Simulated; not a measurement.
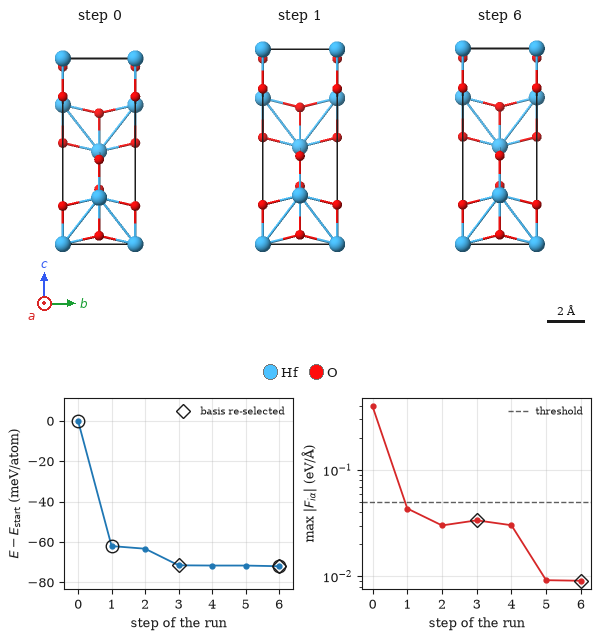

Frames of a relaxation of solid HfO₂ (a generated structure, set up in I4_1/amd) (coarse preliminary run), marked on the history of the run. A ball-and-stick model of the conventional cell (2 times the calculation's cell), seen along the a axis. Lengths and directions refer to the drawn axes.

Case: Ti → Hf on all its sites, cell and atoms relaxed.

All numbers below come from DFT PBE, scalar-relativistic, plane waves, PAW. Settings: plane-wave cutoff 420 eV; k-point mesh 8 × 8 × 8; occupations gaussian; smearing width 0.1 eV; no spin polarisation; cell and atoms relaxed; force threshold 0.05 eV/Å; at most 60 steps.

**What happens along the run?**

The largest moves relative to the cell, 0.038 Å, are those of O atoms. Hf stays in place. The drawn cell changes as follows: a = b 3.942 → 4.020 Å (+2.0 %), c 10.093 → 10.638 Å (+5.4 %); the volume changes by +9.6 %. Among the contacts that change: Hf–Hf 3.202 → 3.334 Å, Hf–O 2.072 → 2.146 Å, Hf–O 2.022 → 2.075 Å. Bond angles that change, for instance: Hf–O–Hf 154.2° → 151.3°. The space group stays I4_1/amd (No. 141). Over 4 accepted moves (6 points after the start) the energy falls by 71.9 meV per atom. The largest force component goes from 0.4 to 0.0091 eV/Å. The pressure goes from 19.84 to −0.02 GPa. At 2 points the geometry stayed and the basis and grid were re-selected for the new cell (energy shift of 8.2 meV per atom at most each time). Energy changes below include the shifts from bases selected anew. From step 0 to 1: O atoms move most (0.03 Å), volume +10.0 %, energy −62.0 meV per atom. From step 1 to 6: volume −0.4 %, energy −10.0 meV per atom.

Timing: a run of the PBE cell relaxation behind this (6 atoms in its input) needed 55 s of wall time on 2 threads of Intel Xeon Platinum 8375C (Ice Lake), with a peak memory of 0.56 GiB. Launch command: `dft run input.yaml --threads 2 --pin off --max-ram 5120MiB --backend cpu --events-out ev --progress --plain --runs-dir out`. The host was shared, so the time is rough. The program was a development build.
